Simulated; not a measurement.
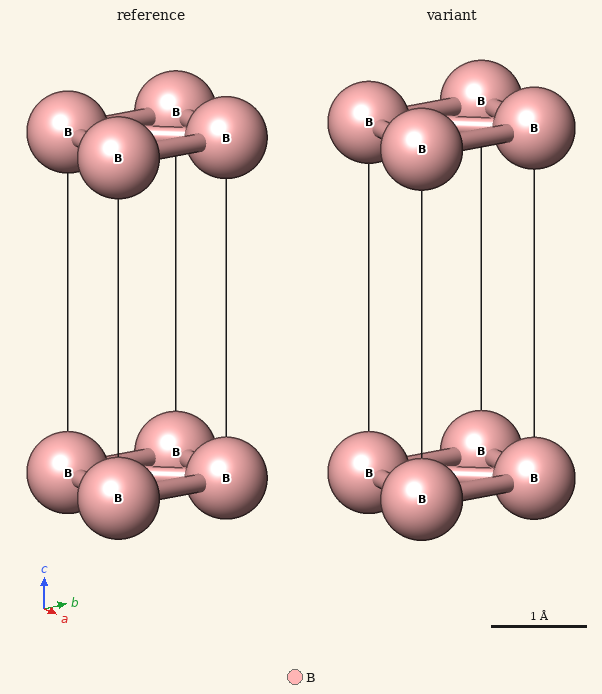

Left: a symmetric starting cell of B. Right: the same structure after one change, at the same scale. A ball-and-stick model of the cell of the calculation, seen slightly off an axis.

Theory: DFT PBEsol, scalar-relativistic, plane waves, PAW. (plane-wave cutoff 420 eV; k-point mesh 24 × 24 × 10; occupations gaussian; smearing width 0.1 eV; no spin polarisation)

Question: What distinguishes the right structure from the left one?

Answer: The cell is strained by +2.9 % along c and +4.4 % across it (volume +12.0 %), the atoms keeping their fractional coordinates. No relaxation follows. The starting cell wasn't computed here and needn't be at equilibrium, so the pressure needn't be due to the change alone.

Question: And its effect?

Answer: Some distances before and after: B–B 1.702 → 1.777 Å. The space group stays P6/mmm (No. 191). The pressure is −17.6 GPa (not all of it need come from the change, since the unchanged cell can be under pressure at this level too). The principal stresses (compression positive) are −1.0 GPa along c and −26.0 GPa across it. All forces vanish by symmetry.

Run time: the PBEsol single point behind this took 1.5 s of wall time on one thread (processor not recorded). The program was a development build.
